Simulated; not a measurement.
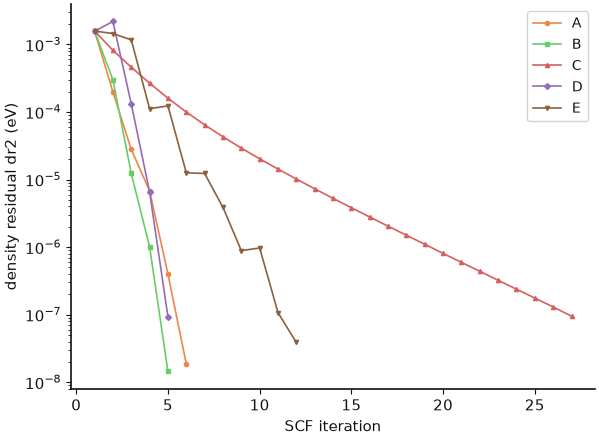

Several SCF runs on one cell, each with SCF settings of its own.
HgTe (F-43m, 2 atoms in the cell); DFT, PBE, PAW, plane waves, scalar-relativistic; cutoff 420 eV, 6×6×6 k-mesh, Fermi–Dirac smearing of 0.05 eV.
All start from atomic densities corrected by a trained network.

A: default SCF settings
B: Broyden, beta 0.7, preconditioner local_kerker
C: linear mixing, beta 0.4, Kerker
D: Anderson, beta 1.0, backtracking line search
E: Anderson, beta 0.02, history 12, no preconditioner

**Which runs converged, and in how many iterations?**

Run B converged in 5 iterations. Run D converged in 5 iterations. Run A converged in 6 iterations. Run E converged in 12 iterations. Run C converged in 27 iterations.

The converged runs agree in energy within 1 meV per atom.

Timing: 5 timed runs behind this (inputs of 2 atoms) took 1.2 to 2.6 s of wall time each (median 1.7 s), on 2 threads of Arm Neoverse V1. The hosts were shared, and the program was a development build.
